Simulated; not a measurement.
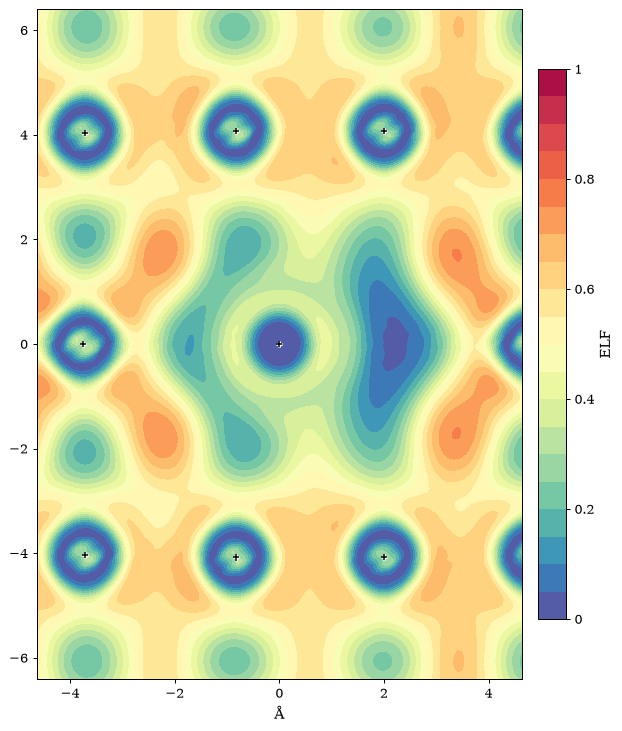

The ELF on a plane through atoms (crosses mark nuclei in the plane).

Method: DFT PBE, scalar-relativistic, plane waves, PAW.

Candidates:
A. Al₂₅Tl (cell with a defect), a = 8.57 Å, b = 8.57 Å, c = 8.57 Å, α = 60.00°, β = 60.00°, γ = 60.00°. 
B. Zn₁₇O₁₈ (cell charge −1, with a compensating background) (cell with a defect), a = 7.76 Å, b = 7.76 Å, c = 7.76 Å, α = 78.63°, β = 78.63°, γ = 78.63°. Spin-polarised.

> Which candidate gave the map?

Candidate A: Al₂₅Tl on the (011̄) plane of the calculation cell, which holds Tl and Al. Al–Al (2.83 Å): the ELF peaks at about 0.65 between the atoms.

Of two timed runs behind this (PBE relaxation), the shorter needed 34 s of wall time and the longer 83 s, on 4 threads of Intel Xeon 6975P-C (Granite Rapids) or Intel Xeon Platinum 8375C (Ice Lake). Shared hosts; development build.
